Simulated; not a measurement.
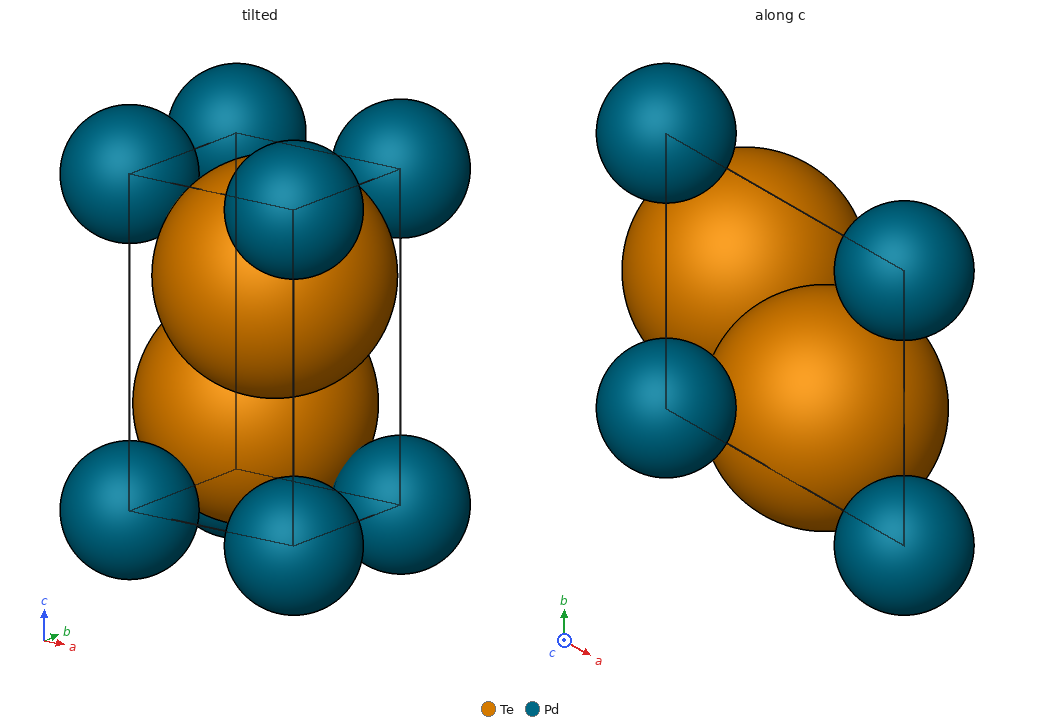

View slightly off an axis and along the c axis, drawn as a space-filling model. The edges of the conventional unit cell are marked.

Te2Pd, cadmium iodide (CdI₂, 1T) type, space group P-3m1 (No. 164), a = 4.048 Å, b = 4.048 Å, c = 5.047 Å, α = 90.00°, β = 90.00°, γ = 120.00°. It goes back to a structure as deposited in the Crystallography Open Database. Earlier steps of the study may have refined or changed the cell and positions. It went into a calculation with the program.

This one geometry was computed with an electronic-structure code (DFT, plane waves, PAW) at four levels of theory: PBE+D3(BJ) with spin-orbit coupling, PBEsol, PBE+D3(BJ) and r2SCAN.

Question: Which level gives the highest pressure at this volume, and what does that say about its equilibrium volume?

Answer: Highest: r2SCAN (2.4 GPa), which points to the largest equilibrium volume. Lowest, with the smallest volume: PBEsol (-0.7 GPa). Levels within 0.5 GPa of each other can't be told apart.

Question: How does the band gap change with the level of theory?

Answer: All levels give a metal.

Question: Collect the results in a table.

Answer:
| level | cutoff (eV) | k-mesh of the run's cell | gap (eV) | pressure (GPa) |
| --- | --- | --- | --- | --- |
| PBE+D3(BJ) with spin-orbit coupling | 420 | 12×12×8 | metal | 0.2 |
| PBEsol | 420 | 12×12×8 | metal | -0.7 |
| PBE+D3(BJ) | 420 | 12×12×8 | metal | 0.0 |
| r2SCAN | 500 | 12×12×8 | metal | 2.4 |

Gaps are taken on the k-mesh, the band path or extra points of each run.

Wall times with 3 atoms in the input: PBEsol single point, 36 s; PBE+D3(BJ) single point, 37 s; r2SCAN single point, 58 s; PBE+D3(BJ) single point with spin-orbit coupling, 71 s. They ran on one thread of AMD EPYC 9R45 (Zen 5). Launch command: `dft run input.yaml --threads 1 --pin off --max-ram 2560MiB --backend cpu --events-out ev --progress --plain --runs-dir out`. The times give a sense of scale, and aren't a controlled comparison. The hosts were shared with other jobs. The program was a development build.
